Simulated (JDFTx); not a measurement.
**Run report: K, geometry relaxation (part 2 of 2)**

K (Im-3m, 1 atom in the cell); Kohn-Sham DFT of a periodic cell, SCAN, SG15-PBE-1.2, no spin polarisation (JDFTx 1.7.0 (patched build)); cutoff 1088.45 eV, 4×4×4 k-mesh, fermi-dirac of 0.05 eV. The structure derives from a Materials Project entry.

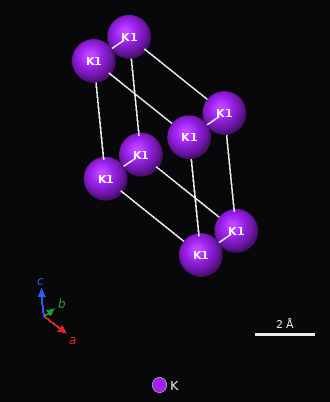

Figure 1. The geometry at step 2 of the log (ball-and-stick view of the cell of the calculation, seen slightly off an axis; atoms are numbered from 1 in the order of the input).

### The program's output, continued
```
-------- Electronic minimization -----------
Will mix electronic and kinetic density at each iteration.
	FillingsUpdate:  mu: +0.055437887  nElectrons: 9.000000
	FillingsUpdate:  mu: +0.055486918  nElectrons: 9.000000
SCF: Cycle:  0   F: -28.439414721457659   dF: -2.517e-07   |Residual|: 1.265e-03   |deigs|: 4.867e-06
	FillingsUpdate:  mu: +0.055551622  nElectrons: 9.000000
SCF: Cycle:  1   F: -28.439413907982210   dF: +8.135e-07   |Residual|: 6.378e-04   |deigs|: 2.275e-04
	FillingsUpdate:  mu: +0.055503986  nElectrons: 9.000000
[... 5 further cycles ...]
SCF: Cycle:  7   F: -28.439414868128534   dF: -1.393e-10   |Residual|: 8.590e-06   |deigs|: 8.867e-06
	FillingsUpdate:  mu: +0.055482408  nElectrons: 9.000000
SCF: Cycle:  8   F: -28.439414868156565   dF: -2.803e-11   |Residual|: 1.772e-06   |deigs|: 9.706e-06
SCF: Converged (|Delta E|<1.000000e-09 for 2 iters).

Setting wave functions to eigenvectors of Hamiltonian
LatticeMinimize: 	Wolfe criterion not satisfied: alpha: 7  (E-E0)/|gdotd0|: -6.90465  gdotd/gdotd0: 0.969678 (taking cubic step)

-------- Electronic minimization -----------
Will mix electronic and kinetic density at each iteration.
	FillingsUpdate:  mu: +0.055482408  nElectrons: 9.000000
	FillingsUpdate:  mu: +0.055581101  nElectrons: 9.000000
SCF: Cycle:  0   F: -28.439415342840288   dF: -1.005e-06   |Residual|: 2.535e-03   |deigs|: 1.084e-05
	FillingsUpdate:  mu: +0.055704538  nElectrons: 9.000000
SCF: Cycle:  1   F: -28.439412205371923   dF: +3.137e-06   |Residual|: 1.271e-03   |deigs|: 4.413e-04
	FillingsUpdate:  mu: +0.055612139  nElectrons: 9.000000
[... 5 further cycles ...]
SCF: Cycle:  7   F: -28.439415928090156   dF: -6.180e-10   |Residual|: 1.624e-05   |deigs|: 2.388e-05
	FillingsUpdate:  mu: +0.055571145  nElectrons: 9.000000
SCF: Cycle:  8   F: -28.439415928205950   dF: -1.158e-10   |Residual|: 2.692e-06   |deigs|: 2.683e-05
SCF: Converged (|Delta E|<1.000000e-09 for 2 iters).

Setting wave functions to eigenvectors of Hamiltonian
LatticeMinimize: 	Wolfe criterion not satisfied: alpha: 15  (E-E0)/|gdotd0|: -14.5636  gdotd/gdotd0: 0.935798 (taking cubic step)

-------- Electronic minimization -----------
Will mix electronic and kinetic density at each iteration.
	FillingsUpdate:  mu: +0.055571145  nElectrons: 9.000000
	FillingsUpdate:  mu: +0.055768747  nElectrons: 9.000000
SCF: Cycle:  0   F: -28.439416008499155   dF: -4.426e-06   |Residual|: 5.194e-03   |deigs|: 5.932e-05
	FillingsUpdate:  mu: +0.055986627  nElectrons: 9.000000
SCF: Cycle:  1   F: -28.439404897604447   dF: +1.111e-05   |Residual|: 2.549e-03   |deigs|: 7.985e-04
	FillingsUpdate:  mu: +0.055838293  nElectrons: 9.000000
[... 5 further cycles ...]
SCF: Cycle:  7   F: -28.439417945233423   dF: -9.857e-10   |Residual|: 4.875e-06   |deigs|: 5.172e-05
	FillingsUpdate:  mu: +0.055748612  nElectrons: 9.000000
SCF: Cycle:  8   F: -28.439417945379997   dF: -1.466e-10   |Residual|: 1.768e-06   |deigs|: 5.423e-05
SCF: Converged (|Delta E|<1.000000e-09 for 2 iters).

Setting wave functions to eigenvectors of Hamiltonian
# Lattice vectors:
R =
[     -5.09345      5.09345      5.09345  ]
[      5.09345     -5.09345      5.09345  ]
[      5.09345      5.09345     -5.09345  ]
unit cell volume = 528.563

# Strain tensor in Cartesian coordinates:
[ -0.000822639            0            0  ]
[            0 -0.000822639            0  ]
[            0            0 -0.000822639  ]

# Stress tensor in Cartesian coordinates [Eh/a0^3]:
[   2.9077e-06            0            0  ]
[            0   2.9077e-06            0  ]
[            0            0   2.9077e-06  ]

# Ionic positions in cartesian coordinates:
ion K   0.000000000000000   0.000000000000000   0.000000000000000 1

# Forces in Cartesian coordinates:
force K   0.000000000000000  -0.000000000000000  -0.000000000000000 1

# Energy components:
   Eewald =      -14.4684702701978480
       EH =        9.9024768253199706
     Eloc =      -26.6946152631702773
      Enl =       -2.7872458234145339
      Exc =       -4.3145303052536796
       KE =        9.9239173970323442
-------------------------------------
     Etot =      -28.4384674396840289
       TS =        0.0009505056959665
-------------------------------------
        F =      -28.4394179453799971

LatticeMinimize: Iter:   1  F: -28.439417945379997  |grad|_K:  3.290e-04  alpha:  3.100e+01  linmin: -1.000e+00

-------- Electronic minimization -----------
Will mix electronic and kinetic density at each iteration.
	FillingsUpdate:  mu: +0.055748612  nElectrons: 9.000000
	FillingsUpdate:  mu: +0.058669919  nElectrons: 9.000000
SCF: Cycle:  0   F: -28.439049608666075   dF: -9.863e-04   |Residual|: 7.719e-02   |deigs|: 2.104e-04
	FillingsUpdate:  mu: +0.059197420  nElectrons: 9.000000
SCF: Cycle:  1   F: -28.439171957651006   dF: -1.223e-04   |Residual|: 3.448e-02   |deigs|: 5.146e-03
	FillingsUpdate:  mu: +0.058632006  nElectrons: 9.000000
[... 12 further cycles ...]
SCF: Cycle: 14   F: -28.439431565806650   dF: -2.378e-10   |Residual|: 3.778e-07   |deigs|: 5.304e-05
	FillingsUpdate:  mu: +0.058375837  nElectrons: 9.000000
SCF: Cycle: 15   F: -28.439431565815614   dF: -8.963e-12   |Residual|: 9.036e-07   |deigs|: 5.438e-05
SCF: Converged (|Delta E|<1.000000e-09 for 2 iters).

Setting wave functions to eigenvectors of Hamiltonian
# Lattice vectors:
R =
[     -5.06192      5.06192      5.06192  ]
[      5.06192     -5.06192      5.06192  ]
[      5.06192      5.06192     -5.06192  ]
unit cell volume = 518.807

# Strain tensor in Cartesian coordinates:
[  -0.00700855            0            0  ]
[            0  -0.00700855            0  ]
[            0            0  -0.00700855  ]

# Stress tensor in Cartesian coordinates [Eh/a0^3]:
[ -1.41207e-07            0            0  ]
[            0 -1.41207e-07            0  ]
[            0            0 -1.41207e-07  ]

# Ionic positions in cartesian coordinates:
ion K   0.000000000000000   0.000000000000000   0.000000000000000 1

# Forces in Cartesian coordinates:
force K  -0.000000000000000   0.000000000000000  -0.000000000000000 1

# Energy components:
   Eewald =      -14.5586026184808279
       EH =        9.8401453029498143
     Eloc =      -26.5432011841831930
      Enl =       -2.7870304241083392
      Exc =       -4.3155880144456003
       KE =        9.9257958748929749
-------------------------------------
     Etot =      -28.4384810633751712
       TS =        0.0009505024404433
-------------------------------------
        F =      -28.4394315658156138

LatticeMinimize: Iter:   2  F: -28.439431565815614  |grad|_K:  1.568e-05  alpha:  1.000e+00  linmin:  1.000e+00

-------- Electronic minimization -----------
Will mix electronic and kinetic density at each iteration.
	FillingsUpdate:  mu: +0.058375837  nElectrons: 9.000000
	FillingsUpdate:  mu: +0.058246183  nElectrons: 9.000000
SCF: Cycle:  0   F: -28.439430625729244   dF: -1.669e-06   |Residual|: 3.263e-03   |deigs|: 5.218e-05
	FillingsUpdate:  mu: +0.058062375  nElectrons: 9.000000
SCF: Cycle:  1   F: -28.439425389799730   dF: +5.236e-06   |Residual|: 1.638e-03   |deigs|: 6.014e-04
	FillingsUpdate:  mu: +0.058188205  nElectrons: 9.000000
[... 6 further cycles ...]
SCF: Cycle:  8   F: -28.439431595520791   dF: -3.113e-10   |Residual|: 3.204e-06   |deigs|: 1.993e-05
	FillingsUpdate:  mu: +0.058258922  nElectrons: 9.000000
SCF: Cycle:  9   F: -28.439431595584630   dF: -6.384e-11   |Residual|: 3.925e-06   |deigs|: 1.807e-05
SCF: Converged (|Delta E|<1.000000e-09 for 2 iters).

Setting wave functions to eigenvectors of Hamiltonian
# Lattice vectors:
R =
[      -5.0633       5.0633       5.0633  ]
[       5.0633      -5.0633       5.0633  ]
[       5.0633       5.0633      -5.0633  ]
unit cell volume = 519.233

# Strain tensor in Cartesian coordinates:
[  -0.00673687            0            0  ]
[            0  -0.00673687            0  ]
[            0            0  -0.00673687  ]

# Stress tensor in Cartesian coordinates [Eh/a0^3]:
[ -5.41311e-09            0            0  ]
[            0 -5.41311e-09            0  ]
[            0            0 -5.41311e-09  ]

# Ionic positions in cartesian coordinates:
ion K   0.000000000000000   0.000000000000000   0.000000000000000 1

# Forces in Cartesian coordinates:
force K  -0.000000000000000   0.000000000000000  -0.000000000000000 1

# Energy components:
   Eewald =      -14.5546204647460264
       EH =        9.8428939259631854
     Eloc =      -26.5498842875817367
      Enl =       -2.7870399600644773
      Exc =       -4.3155410305309889
       KE =        9.9257107239424851
-------------------------------------
     Etot =      -28.4384810930175576
       TS =        0.0009505025670707
-------------------------------------
        F =      -28.4394315955846295

LatticeMinimize: Iter:   3  F: -28.439431595584630  |grad|_K:  6.016e-07  alpha:  1.000e+00  linmin: -1.000e+00

-------- Electronic minimization -----------
Will mix electronic and kinetic density at each iteration.
	FillingsUpdate:  mu: +0.058258922  nElectrons: 9.000000
	FillingsUpdate:  mu: +0.058254264  nElectrons: 9.000000
SCF: Cycle:  0   F: -28.439431594123885   dF: -2.534e-09   |Residual|: 1.253e-04   |deigs|: 1.672e-05
	FillingsUpdate:  mu: +0.058247663  nElectrons: 9.000000
SCF: Cycle:  1   F: -28.439431586487320   dF: +7.637e-09   |Residual|: 6.382e-05   |deigs|: 3.443e-05
	FillingsUpdate:  mu: +0.058252387  nElectrons: 9.000000
[... 3 further cycles ...]
SCF: Cycle:  5   F: -28.439431595578064   dF: -2.660e-11   |Residual|: 1.980e-06   |deigs|: 9.092e-06
	FillingsUpdate:  mu: +0.058254633  nElectrons: 9.000000
SCF: Cycle:  6   F: -28.439431595595032   dF: -1.697e-11   |Residual|: 1.377e-06   |deigs|: 8.198e-06
SCF: Converged (|Delta E|<1.000000e-09 for 2 iters).

Setting wave functions to eigenvectors of Hamiltonian
# Lattice vectors:
R =
[     -5.06336      5.06336      5.06336  ]
[      5.06336     -5.06336      5.06336  ]
[      5.06336      5.06336     -5.06336  ]
unit cell volume = 519.249

# Strain tensor in Cartesian coordinates:
[  -0.00672649            0            0  ]
[            0  -0.00672649            0  ]
[            0            0  -0.00672649  ]

# Stress tensor in Cartesian coordinates [Eh/a0^3]:
[  2.81661e-09            0            0  ]
[            0  2.81661e-09            0  ]
[            0            0  2.81661e-09  ]

# Ionic positions in cartesian coordinates:
ion K   0.000000000000000   0.000000000000000   0.000000000000000 1

# Forces in Cartesian coordinates:
force K   0.000000000000000   0.000000000000000  -0.000000000000000 1

# Energy components:
   Eewald =      -14.5544684466873981
       EH =        9.8430006001991845
     Eloc =      -26.5501424364452134
      Enl =       -2.7870405474542945
      Exc =       -4.3155395924944875
       KE =        9.9257093298628707
-------------------------------------
     Etot =      -28.4384810930193410
       TS =        0.0009505025756925
-------------------------------------
        F =      -28.4394315955950319

LatticeMinimize: Iter:   4  F: -28.439431595595032  |grad|_K:  3.130e-07  alpha:  1.000e+00  linmin:  1.000e+00
LatticeMinimize: Converged (|Delta F|<1.000000e-06 for 2 iters).

Dumping 'run.eigStats' ...
	eMin: -1.182402 at state 0 ( [ +0.000000 +0.000000 +0.000000 ] spin 0 )
	HOMO: +0.057948 at state 3 ( [ +0.000000 +0.250000 +0.250000 ] spin 0 )
	mu  : +0.058255
	LUMO: +0.078966 at state 2 ( [ +0.000000 +0.000000 +0.500000 ] spin 0 )
	eMax: +0.307251 at state 6 ( [ +0.250000 +0.500000 +0.500000 ] spin 0 )
	HOMO-LUMO gap: +0.021018
	Optical gap  : +0.074358 at state 3 ( [ +0.000000 +0.250000 +0.250000 ] spin 0 )
Done!
```

### Trajectory as extended XYZ (Å, eV, eV/Å), 5 frames, from step=0 to step=4
```
1
Lattice="-2.6976 2.6976 2.6976 2.6976 -2.6976 2.6976 2.6976 2.6976 -2.6976" Properties=species:S:1:pos:R:3:forces:R:3 step=0 energy=-773.87588
K     0.0000    0.0000    0.0000    0.0000   0.0000   0.0000
1
Lattice="-2.6953 2.6953 2.6953 2.6953 -2.6953 2.6953 2.6953 2.6953 -2.6953" Properties=species:S:1:pos:R:3:forces:R:3 step=1 energy=-773.87599
K     0.0000    0.0000    0.0000    0.0000   0.0000   0.0000
1
Lattice="-2.6787 2.6787 2.6787 2.6787 -2.6787 2.6787 2.6787 2.6787 -2.6787" Properties=species:S:1:pos:R:3:forces:R:3 step=2 energy=-773.87636
K     0.0000    0.0000    0.0000    0.0000   0.0000   0.0000
1
Lattice="-2.6794 2.6794 2.6794 2.6794 -2.6794 2.6794 2.6794 2.6794 -2.6794" Properties=species:S:1:pos:R:3:forces:R:3 step=3 energy=-773.87636
K     0.0000    0.0000    0.0000    0.0000   0.0000   0.0000
1
Lattice="-2.6794 2.6794 2.6794 2.6794 -2.6794 2.6794 2.6794 2.6794 -2.6794" Properties=species:S:1:pos:R:3:forces:R:3 step=4 energy=-773.87636
K     0.0000    0.0000    0.0000    0.0000   0.0000   0.0000
```

The run was set up as follows.

### Input file
```
lattice \
   -5.0976468017     5.0976468017     5.0976468017 \
    5.0976468017    -5.0976468017     5.0976468017 \
    5.0976468017     5.0976468017    -5.0976468017
coords-type Cartesian
ion K      0.0000000000     0.0000000000     0.0000000000 1

ion-species pseudo/K.upf
elec-cutoff 40
elec-ex-corr mgga-x-scan mgga-c-scan
kpoint-folding 4 4 4
elec-smearing Fermi 0.0018374661
elec-n-bands 10
electronic-SCF nIterations 100 energyDiffThreshold 1e-09
electronic-minimize nIterations 30 energyDiffThreshold 1e-7
forces-output-coords Cartesian
lattice-minimize nIterations 40 energyDiffThreshold 1e-6

dump-name run.$VAR
dump End Ecomponents EigStats BandEigs Kpoints Forces Stress ElecDensity KEdensity
```

Launched with:
```bash
jdftx -c 1 -i K.in -o K.out
```

### Results in brief

```tsv
quantity	value
outcome	converged
space group (tolerance 0.01 Å)	Im-3m (229)
electrons treated	9
free energy	−773.8764 eV
Fermi energy	1.585 eV
gap on the k-point mesh	none (metallic)
pressure	0.00 GPa
final volume	76.94 Å³
largest force (length of the vector) at the end	under 0.001 eV/Å
final cell	a = 4.641 Å, b = 4.641 Å, c = 4.641 Å, α = 109.47°, β = 109.47°, γ = 109.47°
hardware	1 thread of Arm Neoverse V1, 112 GiB of memory available, shared host
```

### Remarks

Points of doubt noted for this run: coarse mesh; metagga forces on grid.
